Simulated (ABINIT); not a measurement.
**Single-point calculation of SiO2 (part 3 of 4)**

Continued. System: SiO2 (9 atoms in the cell). Method: Kohn-Sham DFT of a periodic cell, PBE, JTH PAW PBE v2.0, no spin polarisation (ABINIT 10.8.3); cutoff 625.86 eV, 6×6×5 k-mesh, fermi-dirac of 0.05 eV. The structure derives from a Materials Project entry.

Geometry of the input (Å; fractional positions):
```
5.0611  0.0000  0.0000
-2.5305  4.3830  0.0000
0.0000  0.0000  5.5405
Si 0.5000  0.0000  0.0000
Si 0.5000  0.5000  0.3333
Si 0.0000  0.5000  0.6667
O  0.4173  0.2086  0.1667
O  0.7914  0.2086  0.8333
O  0.2086  0.4173  0.5000
O  0.5827  0.7914  0.1667
O  0.2086  0.7914  0.8333
O  0.7914  0.5827  0.5000
```

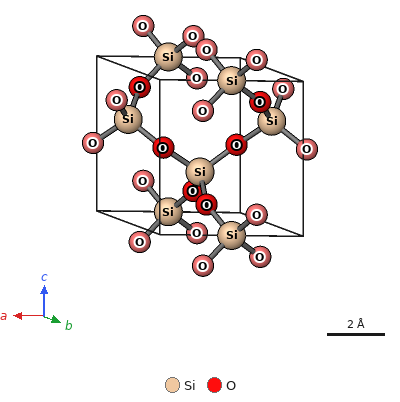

**Figure 1.** The input geometry (ball-and-stick view of the cell of the calculation, seen at an oblique angle; neighbours outside the cell are drawn fainter). An atom can appear more than once, as a periodic image.

What the program printed, continued
```
   0.33360    0.33549    0.35813    0.37530    0.38149    0.40255    0.42404    0.42986
   0.43855    0.44156
      occupation numbers for kpt#  14
   2.00000    2.00000    2.00000    2.00000    2.00000    2.00000    2.00000    2.00000
   2.00000    2.00000    2.00000    2.00000    2.00000    2.00000    2.00000    2.00000
   2.00000    2.00000    2.00000    2.00000    2.00000    2.00000    2.00000    2.00000
   0.00000    0.00000    0.00000    0.00000    0.00000    0.00000    0.00000    0.00000
   0.00000    0.00000
 kpt#  15, nband= 34, wtk=  0.01111, kpt=  0.0000  0.0000  0.4000 (reduced coord)
  -0.68631   -0.67424   -0.62035   -0.62016   -0.61979   -0.61899   -0.33911   -0.23253
  -0.20568   -0.19700   -0.19646   -0.15554   -0.08581   -0.08047   -0.07533   -0.06289
  -0.06163   -0.05391   -0.05378   -0.04866   -0.02282    0.00611    0.01616    0.01807
   0.27460    0.31480    0.33236    0.36627    0.39403    0.39976    0.42188    0.45387
   0.46359    0.46927
      occupation numbers for kpt#  15
   2.00000    2.00000    2.00000    2.00000    2.00000    2.00000    2.00000    2.00000
   2.00000    2.00000    2.00000    2.00000    2.00000    2.00000    2.00000    2.00000
   2.00000    2.00000    2.00000    2.00000    2.00000    2.00000    2.00000    2.00000
   0.00000    0.00000    0.00000    0.00000    0.00000    0.00000    0.00000    0.00000
   0.00000    0.00000
 kpt#  16, nband= 34, wtk=  0.06667, kpt=  0.1667  0.0000  0.4000 (reduced coord)
  -0.68436   -0.67294   -0.62568   -0.62021   -0.61937   -0.61932   -0.33123   -0.23718
  -0.21417   -0.19332   -0.18806   -0.15861   -0.09110   -0.08424   -0.07399   -0.06772
  -0.06387   -0.04955   -0.04664   -0.04296   -0.02037    0.00235    0.01099    0.01605
   0.28415    0.32223    0.34235    0.36321    0.38592    0.40038    0.42149    0.43928
   0.45450    0.46700
      occupation numbers for kpt#  16
   2.00000    2.00000    2.00000    2.00000    2.00000    2.00000    2.00000    2.00000
   2.00000    2.00000    2.00000    2.00000    2.00000    2.00000    2.00000    2.00000
   2.00000    2.00000    2.00000    2.00000    2.00000    2.00000    2.00000    2.00000
   0.00000    0.00000    0.00000    0.00000    0.00000    0.00000    0.00000    0.00000
   0.00000    0.00000
 kpt#  17, nband= 34, wtk=  0.06667, kpt=  0.3333  0.0000  0.4000 (reduced coord)
  -0.68059   -0.66830   -0.63678   -0.62074   -0.61991   -0.61952   -0.31187   -0.24945
  -0.22330   -0.18778   -0.17769   -0.16531   -0.09790   -0.09365   -0.07351   -0.06681
  -0.06378   -0.04206   -0.03971   -0.03387   -0.01689   -0.00519   -0.00042    0.01072
   0.30837    0.34069    0.36108    0.36870    0.37396    0.39999    0.40802    0.42170
   0.45663    0.46053
      occupation numbers for kpt#  17
   2.00000    2.00000    2.00000    2.00000    2.00000    2.00000    2.00000    2.00000
   2.00000    2.00000    2.00000    2.00000    2.00000    2.00000    2.00000    2.00000
   2.00000    2.00000    2.00000    2.00000    2.00000    2.00000    2.00000    2.00000
   0.00000    0.00000    0.00000    0.00000    0.00000    0.00000    0.00000    0.00000
   0.00000    0.00000
 kpt#  18, nband= 34, wtk=  0.03333, kpt=  0.5000  0.0000  0.4000 (reduced coord)
  -0.67899   -0.66318   -0.64474   -0.62106   -0.62014   -0.61965   -0.29726   -0.26073
  -0.22644   -0.18536   -0.17251   -0.16967   -0.09949   -0.09859   -0.07427   -0.06633
  -0.06085   -0.04082   -0.03288   -0.02919   -0.01934   -0.00971   -0.00445    0.00692
   0.32813    0.34873    0.36099    0.37278    0.38549    0.39671    0.40483    0.41596
   0.43935    0.44685
      occupation numbers for kpt#  18
   2.00000    2.00000    2.00000    2.00000    2.00000    2.00000    2.00000    2.00000
   2.00000    2.00000    2.00000    2.00000    2.00000    2.00000    2.00000    2.00000
   2.00000    2.00000    2.00000    2.00000    2.00000    2.00000    2.00000    2.00000
   0.00000    0.00000    0.00000    0.00000    0.00000    0.00000    0.00000    0.00000
   0.00000    0.00000
 kpt#  19, nband= 34, wtk=  0.06667, kpt=  0.1667  0.1667  0.4000 (reduced coord)
  -0.68147   -0.66991   -0.63358   -0.62061   -0.61984   -0.61946   -0.31743   -0.24493
  -0.22264   -0.18828   -0.18051   -0.16347   -0.09653   -0.09036   -0.07411   -0.06975
  -0.06125   -0.04558   -0.04200   -0.03434   -0.01754   -0.00338    0.00316    0.01171
   0.30110    0.33485    0.36004    0.36286    0.37709    0.40082    0.40955    0.42892
   0.45142    0.47092
      occupation numbers for kpt#  19
   2.00000    2.00000    2.00000    2.00000    2.00000    2.00000    2.00000    2.00000
   2.00000    2.00000    2.00000    2.00000    2.00000    2.00000    2.00000    2.00000
   2.00000    2.00000    2.00000    2.00000    2.00000    2.00000    2.00000    2.00000
   0.00000    0.00000    0.00000    0.00000    0.00000    0.00000    0.00000    0.00000
   0.00000    0.00000
 kpt#  20, nband= 34, wtk=  0.13333, kpt=  0.3333  0.1667  0.4000 (reduced coord)
  -0.67892   -0.66346   -0.64434   -0.62108   -0.62025   -0.61970   -0.29759   -0.25825
  -0.22976   -0.18434   -0.17356   -0.16889   -0.10033   -0.09445   -0.07884   -0.06395
  -0.05969   -0.04661   -0.03309   -0.02546   -0.01667   -0.00997   -0.00477    0.00530
   0.32469    0.34830    0.36835    0.37222    0.38459    0.39121    0.40398    0.42175
   0.44032    0.44787
      occupation numbers for kpt#  20
   2.00000    2.00000    2.00000    2.00000    2.00000    2.00000    2.00000    2.00000
   2.00000    2.00000    2.00000    2.00000    2.00000    2.00000    2.00000    2.00000
   2.00000    2.00000    2.00000    2.00000    2.00000    2.00000    2.00000    2.00000
   0.00000    0.00000    0.00000    0.00000    0.00000    0.00000    0.00000    0.00000
   0.00000    0.00000
 kpt#  21, nband= 34, wtk=  0.02222, kpt=  0.3333  0.3333  0.4000 (reduced coord)
  -0.67813   -0.65824   -0.65076   -0.62131   -0.62034   -0.61992   -0.28580   -0.26605
  -0.23460   -0.18259   -0.17112   -0.17110   -0.10157   -0.08849   -0.08703   -0.05936
  -0.05635   -0.05476   -0.02742   -0.01986   -0.01728   -0.01012   -0.00840   -0.00022
   0.33265    0.35331    0.37342    0.37557    0.38808    0.39507    0.39847    0.41895
   0.43284    0.43674
      occupation numbers for kpt#  21
   2.00000    2.00000    2.00000    2.00000    2.00000    2.00000    2.00000    2.00000
   2.00000    2.00000    2.00000    2.00000    2.00000    2.00000    2.00000    2.00000
   2.00000    2.00000    2.00000    2.00000    2.00000    2.00000    2.00000    2.00000
   0.00000    0.00000    0.00000    0.00000    0.00000    0.00000    0.00000    0.00000
   0.00000    0.00000
 Fermi (or HOMO) energy (eV) =   1.91309   Average Vxc (eV)=  -8.69967
 Eigenvalues (   eV  ) for nkpt=  21  k points:
 kpt#   1, nband= 34, wtk=  0.00556, kpt=  0.0000  0.0000  0.0000 (reduced coord)
 -18.95794  -17.49655  -17.49652  -16.89863  -16.84626  -16.84624   -8.09676   -8.09676
  -5.24480   -4.97702   -4.88192   -4.88190   -2.38661   -2.36707   -2.36704   -2.07240
  -1.22890   -1.21975   -1.21975   -0.49332   -0.49331    0.02707    0.02708    0.29596
   6.19020    9.49175    9.49176    9.71976    9.71978   10.53909   11.63356   12.75215
  13.60703   13.60704
 kpt#   2, nband= 34, wtk=  0.03333, kpt=  0.1667  0.0000  0.0000 (reduced coord)
 -18.88382  -17.59920  -17.49075  -16.89639  -16.85651  -16.85310   -8.13601   -7.90406
  -5.23037   -5.06913   -5.01357   -4.68282   -2.53752   -2.36038   -2.29577   -1.84662
  -1.45486   -1.29189   -1.22553   -0.59985   -0.55163    0.06690    0.09945    0.21700
   6.57654    9.39708    9.56884    9.83405    9.98019   10.80533   11.25961   12.38072
  13.45668   13.83569
 kpt#   3, nband= 34, wtk=  0.03333, kpt=  0.3333  0.0000  0.0000 (reduced coord)
 -18.68461  -17.85858  -17.47888  -16.89151  -16.87227  -16.86713   -8.21038   -7.44888
  -5.33680   -5.23706   -5.09639   -4.39462   -2.64390   -2.37336   -2.09404   -1.88897
  -1.61341   -1.46528   -1.22638   -0.70010   -0.55299   -0.34957    0.15050    0.40426
   7.50175    9.31642    9.91845   10.07030   10.42453   10.50874   11.37945   12.11339
  12.82050   13.10626
 kpt#   4, nband= 34, wtk=  0.01667, kpt=  0.5000  0.0000  0.0000 (reduced coord)
 -18.51247  -18.06156  -17.47277  -16.88861  -16.87884  -16.87430   -8.24572   -7.15272
  -5.56198   -5.24845   -5.09414   -4.24959   -2.59347   -2.51531   -2.03838   -1.90186
  -1.63280   -1.54172   -1.20311   -0.68123   -0.65757   -0.50772    0.14113    0.48440
   8.24874    9.07917   10.17132   10.21588   10.23306   10.67379   11.49067   12.24358
  12.42175   12.56577
 kpt#   5, nband= 34, wtk=  0.03333, kpt=  0.1667  0.1667  0.0000 (reduced coord)
 -18.74481  -17.77833  -17.48848  -16.89272  -16.87025  -16.86035   -8.20450   -7.55245
  -5.38238   -5.10582   -5.09487   -4.46780   -2.61736   -2.38818   -2.11196   -1.79131
  -1.70123   -1.39801   -1.20564   -0.77226   -0.47003   -0.26788    0.20154    0.31486
   7.23726    9.49069    9.52739   10.14555   10.27789   10.83811   11.08970   12.18893
  12.90936   13.29603
 kpt#   6, nband= 34, wtk=  0.06667, kpt=  0.3333  0.1667  0.0000 (reduced coord)
 -18.51766  -18.04596  -17.48984  -16.88842  -16.87629  -16.87024   -8.27415   -7.04960
  -5.79068   -5.11510   -5.08551   -4.24572   -2.59887   -2.45269   -2.12286   -1.81750
  -1.65485   -1.52732   -1.14808   -0.93711   -0.67716   -0.29103    0.15337    0.43245
   8.19981    9.31286    9.79499   10.05710   10.57443   10.80046   11.27829   12.16845
  12.45566   12.65279
 kpt#   7, nband= 34, wtk=  0.01111, kpt=  0.3333  0.3333  0.0000 (reduced coord)
 -18.28459  -18.28459  -17.50433  -16.88647  -16.87288  -16.87286   -8.31683   -6.43082
  -6.43081   -5.07074   -5.07073   -4.16081   -2.51580   -2.51579   -2.21530   -1.72357
  -1.54608   -1.54608   -1.26119   -0.94693   -0.94693    0.00330    0.00332    0.42736
   9.01329    9.01332    9.57650   10.04207   10.71772   10.71774   11.68085   11.68086
  12.33188   12.67987
 kpt#   8, nband= 34, wtk=  0.01111, kpt=  0.0000  0.0000  0.2000 (reduced coord)
 -18.88569  -17.93571  -17.10955  -16.89350  -16.85304  -16.84387   -8.81693   -7.21351
  -5.28989   -5.18465   -5.13329   -4.51220   -2.43941   -2.31250   -2.19302   -1.96143
  -1.40622   -1.29409   -1.23963   -0.99757   -0.37419   -0.07239    0.33981    0.36330
   6.55354    9.26715    9.34329    9.60103   10.22082   10.79617   11.43166   12.59128
  13.13055   13.47686
 kpt#   9, nband= 34, wtk=  0.06667, kpt=  0.1667  0.0000  0.2000 (reduced coord)
 -18.81637  -17.94037  -17.20861  -16.88660  -16.86140  -16.85254   -8.66147   -7.22753
  -5.41880   -5.25256   -4.89912   -4.56134   -2.55891   -2.29739   -2.16798   -1.79328
  -1.69588   -1.26036   -1.19434   -0.98794   -0.26410   -0.17563    0.16710    0.40230
   6.89585    9.34914    9.50836    9.68764   10.22681   11.02049   11.17973   12.07871
  12.95056   13.24873
 kpt#  10, nband= 34, wtk=  0.06667, kpt=  0.3333  0.0000  0.2000 (reduced coord)
 -18.63695  -17.98333  -17.40627  -16.88288  -16.87446  -16.86818   -8.34372   -7.20076
  -5.68857   -5.20782   -4.81189   -4.49827   -2.67334   -2.39555   -2.04448   -1.94338
  -1.66502   -1.30157   -1.17082   -0.83145   -0.43113   -0.26575    0.00880    0.40666
   7.73930    9.42298    9.82541   10.10619   10.32780   10.69928   11.35597   11.57321
  12.75280   12.80921
 kpt#  11, nband= 34, wtk=  0.03333, kpt=  0.5000  0.0000  0.2000 (reduced coord)
 -18.49905  -18.05568  -17.50017  -16.88632  -16.87765  -16.87498   -8.18992   -7.13071
  -5.85356   -5.20036   -4.84450   -4.39193   -2.63312   -2.59401   -2.06902   -1.81892
  -1.64375   -1.41965   -1.02114   -0.70253   -0.69769   -0.41111    0.07947    0.38199
   8.44199    9.19587    9.97712   10.37692   10.38312   10.86277   11.15959   11.40925
  12.31763   12.60776
 kpt#  12, nband= 34, wtk=  0.06667, kpt=  0.1667  0.1667  0.2000 (reduced coord)
 -18.68966  -17.96418  -17.35849  -16.88594  -16.87110  -16.86148   -8.42685   -7.20272
  -5.65570   -5.19528   -4.80235   -4.53914   -2.65339   -2.33437   -2.06546   -1.94651
  -1.66456   -1.26415   -1.22517   -0.88988   -0.29301   -0.25825    0.01023    0.40035
   7.49395    9.43401    9.70853   10.01949   10.26518   10.87770   11.11182   11.94555
  12.50090   13.02352
 kpt#  13, nband= 34, wtk=  0.13333, kpt=  0.3333  0.1667  0.2000 (reduced coord)
 -18.50189  -18.04807  -17.50681  -16.89018  -16.88098  -16.86595   -8.21229   -7.03824
  -5.99009   -5.16323   -4.83010   -4.38699   -2.67038   -2.47220   -2.16664   -1.77815
  -1.60611   -1.41952   -1.09975   -0.85857   -0.57170   -0.30335    0.05586    0.35023
   8.38173    9.38739    9.86230   10.13156   10.59049   10.84510   11.04174   11.72188
  12.29154   12.43528
 kpt#  14, nband= 34, wtk=  0.02222, kpt=  0.3333  0.3333  0.2000 (reduced coord)
 -18.39755  -18.11671  -17.55849  -16.89159  -16.88629  -16.86386   -8.17199   -6.72607
  -6.37070   -5.13862   -4.83501   -4.32090   -2.67064   -2.42410   -2.28596   -1.59925
  -1.57457   -1.52447   -1.14397   -0.85254   -0.74771   -0.09751   -0.03143    0.30264
   9.07778    9.12919    9.74509   10.21256   10.38092   10.95405   11.53884   11.69722
  11.93355   12.01555
 kpt#  15, nband= 34, wtk=  0.01111, kpt=  0.0000  0.0000  0.4000 (reduced coord)
 -18.67541  -18.34699  -16.88050  -16.87541  -16.86523  -16.84356   -9.22762   -6.32737
  -5.59671   -5.36058   -5.34607   -4.23236   -2.33505   -2.18966   -2.04979   -1.71139
  -1.67692   -1.46710   -1.46335   -1.32409   -0.62109    0.16617    0.43960    0.49172
   7.47221    8.56617    9.04407    9.96680   10.72212   10.87796   11.47984   12.35047
  12.61504   12.76956
 kpt#  16, nband= 34, wtk=  0.06667, kpt=  0.1667  0.0000  0.4000 (reduced coord)
 -18.62232  -18.31158  -17.02569  -16.87685  -16.85402  -16.85256   -9.01335   -6.45411
  -5.82778   -5.26052   -5.11740   -4.31605   -2.47901   -2.29216   -2.01326   -1.84277
  -1.73800   -1.34843   -1.26904   -1.16898   -0.55433    0.06391    0.29913    0.43681
   7.73209    8.76824    9.31570    9.88349   10.50144   10.89496   11.46922   11.95353
  12.36770   12.70772
 kpt#  17, nband= 34, wtk=  0.06667, kpt=  0.3333  0.0000  0.4000 (reduced coord)
 -18.51983  -18.18545  -17.32758  -16.89106  -16.86853  -16.85812   -8.48646   -6.78797
  -6.07639   -5.10970   -4.83514   -4.49826   -2.66397   -2.54848   -2.00026   -1.81790
  -1.73561   -1.14454   -1.08060   -0.92167   -0.45959   -0.14126   -0.01140    0.29170
   8.39105    9.27064    9.82559   10.03280   10.17610   10.88417   11.10271   11.47498
  12.42551   12.53172
 kpt#  18, nband= 34, wtk=  0.03333, kpt=  0.5000  0.0000  0.4000 (reduced coord)
 -18.47613  -18.04598  -17.54414  -16.89993  -16.87474  -16.86145   -8.08876   -7.09493
  -6.16163   -5.04404   -4.69421   -4.61694   -2.70731   -2.68267   -2.02105   -1.80496
  -1.65582   -1.11085   -0.89458   -0.79438   -0.52634   -0.26412   -0.12121    0.18832
   8.92884    9.48933    9.82309   10.14389   10.48962   10.79516   11.01597   11.31877
  11.95530   12.15944
 kpt#  19, nband= 34, wtk=  0.06667, kpt=  0.1667  0.1667  0.4000 (reduced coord)
 -18.54368  -18.22925  -17.24068  -16.88764  -16.86663  -16.85639   -8.63768   -6.66481
  -6.05847   -5.12325   -4.91206   -4.44818   -2.62668   -2.45879   -2.01670   -1.89801
  -1.66663   -1.24027   -1.14293   -0.93451   -0.47717   -0.09198    0.08595    0.31876
   8.19344    9.11168    9.79717    9.87398   10.26117   10.90674   11.14437   11.67138
  12.28372   12.81426
 kpt#  20, nband= 34, wtk=  0.13333, kpt=  0.3333  0.1667  0.4000 (reduced coord)
 -18.47427  -18.05374  -17.53348  -16.90036  -16.87788  -16.86296   -8.09789   -7.02738
  -6.25205   -5.01614   -4.72285   -4.59565   -2.73017   -2.57008   -2.14534   -1.74004
  -1.62417   -1.26824   -0.90052   -0.69277   -0.45369   -0.27142   -0.12987    0.14420
   8.83534    9.47762   10.02344   10.12858   10.46533   10.64546   10.99293   11.47632
  11.98173   12.18721
 kpt#  21, nband= 34, wtk=  0.02222, kpt=  0.3333  0.3333  0.4000 (reduced coord)
 -18.45276  -17.91175  -17.70817  -16.90673  -16.88022  -16.86886   -7.77688   -7.23959
  -6.38389   -4.96859   -4.65646   -4.65599   -2.76396   -2.40794   -2.36826   -1.61516
  -1.53333   -1.49006   -0.74613   -0.54052   -0.47018   -0.27544   -0.22854   -0.00587
   9.05175    9.61398   10.16131   10.21981   10.56012   10.75039   10.84299   11.40022
  11.77810   11.88427
 Total charge density [el/Bohr^3]
)     Maximum=    1.0798E+00  at reduced coord.    0.8000    0.6000    0.5000
)Next maximum=    1.0798E+00  at reduced coord.    0.2000    0.4000    0.5000
)     Minimum=   -1.9792E-02  at reduced coord.    0.5000    0.0000    0.0000
)Next minimum=   -1.9517E-02  at reduced coord.    0.5000    0.5000    0.3281
   Integrated=    4.8000E+01

--- !EnergyTerms
iteration_state     : {dtset: 1, }
comment             : Components of total free energy in Hartree
kinetic             :  5.18748210152854E+01
hartree             :  4.25740530314581E+01
xc                  : -2.52745816608289E+01
Ewald energy        : -6.46281973099341E+01
psp_core            :  2.41610177563366E+00
local_psp           : -1.28109631164094E+02
PAW spherical_terms :  1.18258526523539E+01
internal            : -1.09321581660126E+02
'-kT*entropy'       :  1.95452660226384E-15
total_energy        : -1.09321581660126E+02
total_energy_eV     : -2.97479178357524E+03
...

--- !EnergyTermsDC
iteration_state     : {dtset: 1, }
comment             : '"Double-counting" decomposition of free energy'
band_energy         : -1.13702217460930E+01
Ewald energy        : -6.46281973099341E+01
psp_core            :  2.41610177563366E+00
xc_dc               : -3.92070297560441E+01
PAW spherical_terms :  3.46779055579672E+00
internal            : -1.09321556480641E+02
'-kT*entropy'       :  1.95452660226384E-15
total_energy_dc     : -1.09321556480641E+02
total_energy_dc_eV  : -2.97479109840654E+03
...

--- !EnergyTermsWithPAWCore
iteration_state     : {dtset: 1, }
comment             : 'Components of total free energy, including PAW core contributions'
Total energy        : -1.32214169554883E+03
Total energy DC     : -1.32214167036934E+03
Total energy (eV)   : -3.59773083494954E+04
Total energy DC (eV): -3.59773076643267E+04
...

 Cartesian components of stress tensor (hartree/bohr^3)
  sigma(1 1)= -1.05197940E-04  sigma(3 2)=  0.00000000E+00
  sigma(2 2)= -1.05197940E-04  sigma(3 1)=  0.00000000E+00
  sigma(3 3)= -1.04292396E-04  sigma(2 1)= -3.20313559E-14

-Cartesian components of stress tensor (GPa)         [Pressure=  3.0861E+00 GPa]
- sigma(1 1)= -3.09503025E+00  sigma(3 2)=  0.00000000E+00
- sigma(2 2)= -3.09503025E+00  sigma(3 1)=  0.00000000E+00
- sigma(3 3)= -3.06838823E+00  sigma(2 1)= -9.42395026E-10

== END DATASET(S) ==============================================================
================================================================================
```

Cost: the PBE single point behind this (9 atoms in its input) needed 50 s of wall time on 4 MPI ranks of Arm Neoverse V1. Command: `mpirun --bind-to none -np 4 abinit run.abi > log 2>&1`. The host was shared with other jobs, which can slow a run.
